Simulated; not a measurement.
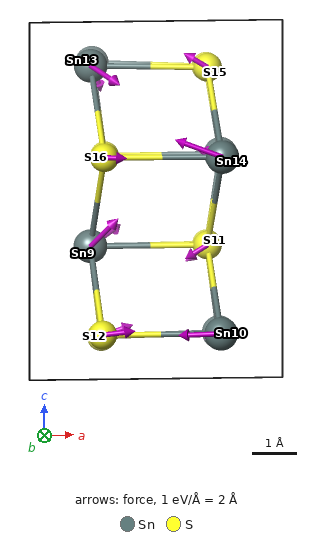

Starting geometry of crystalline SnS (built on the database structure type) with the computed forces as purple arrows. A ball-and-stick model of the cell of the calculation, reduced to other axes, seen along the b axis. Lengths and directions refer to the drawn axes.

Case: shaken.

Computed with DFT, PBEsol, plane waves, PAW.

Input file:
```yaml
crystal:
  lattice:
    - [2.0600497435, -5.7916122198, -0.0388757002]
    - [3.8903365663, 11.5012792135, 0.0617240042]
    - [-0.0160440751, 0.0497958392, 8.1540928534]
  atoms:
    - { symbol: Sn, position: [0.9008659164, 0.0704698369, 0.3731580402] }
    - { symbol: Sn, position: [0.1260195486, 0.437060334, 0.1283735588] }
    - { symbol: S, position: [0.6491093484, 0.1745859284, 0.3761705573] }
    - { symbol: S, position: [0.3483996454, 0.3160619037, 0.119911473] }
    - { symbol: Sn, position: [0.8735934234, 0.0601873144, 0.8860230538] }
    - { symbol: Sn, position: [0.1174240082, 0.4361236068, 0.6273572648] }
    - { symbol: S, position: [0.6433534563, 0.17045726, 0.8721076839] }
    - { symbol: S, position: [0.3648530281, 0.3308100919, 0.6253799971] }
    - { symbol: Sn, position: [0.8790785671, 0.5602535494, 0.3726406769] }
    - { symbol: Sn, position: [0.1288512806, 0.9432891741, 0.1234397902] }
    - { symbol: S, position: [0.6456739056, 0.6746050667, 0.3725996492] }
    - { symbol: S, position: [0.3530144147, 0.821377032, 0.1240432942] }
    - { symbol: Sn, position: [0.8651114747, 0.5534167009, 0.8774219653] }
    - { symbol: Sn, position: [0.1134153981, 0.9380269555, 0.6176635866] }
    - { symbol: S, position: [0.6475781098, 0.6756858285, 0.8691361033] }
    - { symbol: S, position: [0.3397345621, 0.8179023309, 0.6201070035] }
kpoints:
  mp_grid: { grid: [4, 2, 2] }
hamiltonian:
  xc: pbesol
scf:
  occupations: { method: fermi_dirac, width: 0.05 }
relax:
  f_tol: 0.01
  cell: {}
  max_steps: 120
output:
  write_density: true
  write_potential: true
  elf: true
  volumetric_format: npy
```

Q: What follows when this structure is relaxed?

A: It isn't relaxed: the largest force vector, on Sn14, is 0.58 eV/Å. The final displacements follow the starting forces only in part (cosine between the two patterns 0.36). Over 5 accepted moves (7 points after the start) the energy falls by 16.3 meV per atom. Largest force component: 0.54 eV/Å at the start, 0.0036 eV/Å at the end. Pressure: −1.63 GPa at the start and −0.01 GPa at the end. The line search rejected the trial step at point 1 of the run, counted from 0. At 1 point the geometry stayed and the basis and grid were re-selected for the new cell (energy shift of less than 0.05 meV per atom at most each time). The atom that moves furthest relative to the cell is Sn14 (0.18 Å along [−1 0 2]). Largest moves by element: Sn 0.18 Å, S 0.14 Å. Cell: a 6.147 → 6.002 Å (−2.4 %), b 8.011 → 8.055 Å (+0.5 %), c 8.154 → 8.196 Å (+0.5 %), α 89.8° → 90.0°, β 89.3° → 90.0°, γ 69.8° → 70.4°. Volume −1.0 %. Some distances before and after: Sn1–S4 2.804 → 3.054 Å, S8–Sn13 2.808 → 3.055 Å, Sn1–S16 2.966 → 2.727 Å, S11–Sn14 2.834 → 3.055 Å. Among the angles between lasting bonds that change: Sn1–S8–Sn9 86.4° → 95.2°, S8–Sn9–S16 86.7° → 95.2°, Sn2–S3–Sn10 88.0° → 95.2°. The space group (tolerance 0.01 Å) goes from P1 (No. 1) to Cmc2_1 (No. 36).

Run time: the PBEsol relaxation behind this (16 atoms in its input) needed 21 s on one NVIDIA H100 GPU, with 2 threads of AMD EPYC 7R13 (Zen 3). The host was shared, and the program was a development build.
